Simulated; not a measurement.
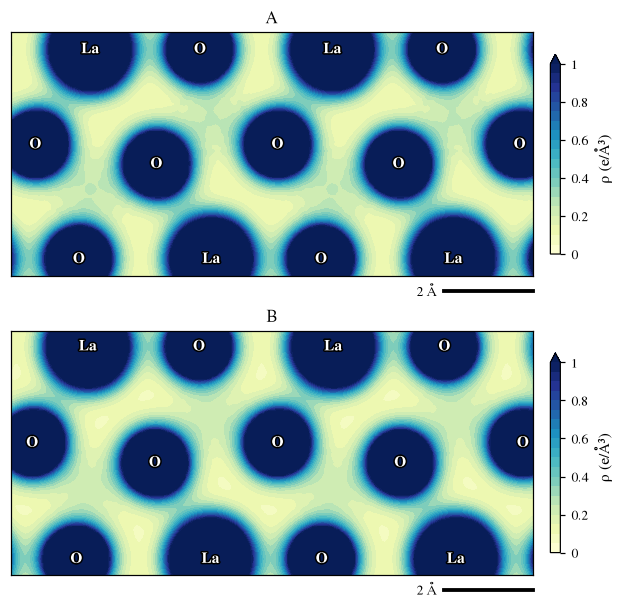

LaNiO3. The valence pseudo-density of two cells that differ in size, on the (111) plane of each (indices in the axes of the calculation cell), at one length scale and on one colour scale: B has 11.7 Å³ an atom and A 11.3.

The calculation used an electronic-structure code, Kohn-Sham DFT of a periodic cell, PBE, built-in PAW.

The density is the valence pseudo-density of a PAW calculation; it isn't the true density close to the nuclei.

The larger cell:

```yaml
crystal:
  lattice:
    - [2.76268, 1.59504, 4.42622]
    - [-2.76268, 1.59504, 4.42622]
    - [0.00000, -3.19007, 4.42622]
  atoms:
    - { symbol: La, position: [0.75000, 0.75000, 0.75000] }
    - { symbol: La, position: [0.25000, 0.25000, 0.25000] }
    - { symbol: Ni, position: [0.50000, 0.50000, 0.50000] }
    - { symbol: Ni, position: [0.00000, 0.00000, 0.00000] }
    - { symbol: O, position: [0.29670, 0.75000, 0.20330] }
    - { symbol: O, position: [0.75000, 0.20330, 0.29670] }
    - { symbol: O, position: [0.20330, 0.29670, 0.75000] }
    - { symbol: O, position: [0.70330, 0.25000, 0.79670] }
    - { symbol: O, position: [0.25000, 0.79670, 0.70330] }
    - { symbol: O, position: [0.79670, 0.70330, 0.25000] }
```

The smaller cell: a = 5.385 Å, b = 5.385 Å, c = 5.385 Å, α = 60.84°, β = 60.84°, γ = 60.84°.

What changes from the larger cell to the smaller?

From the larger cell to the smaller, the shortest La–O contact goes from 2.50 to 2.47 Å, and the density at its midpoint from 0.38 to 0.41 e/Å³; the pressure goes from −4.4 to 2.5 GPa.

Time and hardware: of two timed runs behind this (PBE single point; inputs of 10 atoms), the shorter took 15 s of wall time and the longer 16 s, on 4 threads of Arm Neoverse V1. Launch command: `dft run input.yaml --threads 4 --pin off --max-ram 11264MiB --backend cpu --events-out ev --progress --plain --runs-dir out`. The hosts were shared with other jobs. The program was a development build.
